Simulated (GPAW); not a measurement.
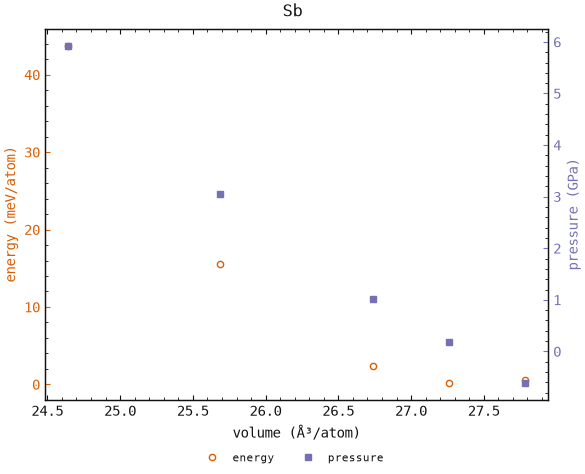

The figure shows the energy and pressure against volume for Sb, space group Im-3m (No. 229).

Cell as given: a = 3.241 Å, b = 3.241 Å, c = 3.241 Å, α = 109.47°, β = 109.47°, γ = 109.47°; 1 atom.

How it was computed, with GPAW 26.7.0: PAW DFT in plane waves, on a grid or in atomic orbitals, no spin polarisation; energies at scaled volumes of the given cell, shape and fractions fixed, counted from the fit's minimum, third-order Birch-Murnaghan fit. Level: M06-L with D3.

```
         setting                                 value
          k mesh                                 8×8×8
     occupations                           Fermi–Dirac
  smearing width                               0.05 eV
      potentials  GPAW PAW data sets (gpaw data 1.2.1)
     wave cutoff                                600 eV
program settings                              basis pw
```

The points at volume 25.16 Å³/atom and 26.21 Å³/atom are left out of the plot. What values does the calculation give there?

```json
{"volume (Å³/atom)": "25.16", "energy (meV/atom)": "27.89", "pressure (GPa)": "4.38"}
{"volume (Å³/atom)": "26.21", "energy (meV/atom)": "7.34", "pressure (GPa)": "1.95"}
```

Keep in mind: the fit and the printed pressures don't fully agree, or the minimum lies near the end of the range.

The M06-L+D3 equation of state behind this took 5.1 min on one thread of Arm Neoverse V1. The host was shared with other jobs, which can slow a run.
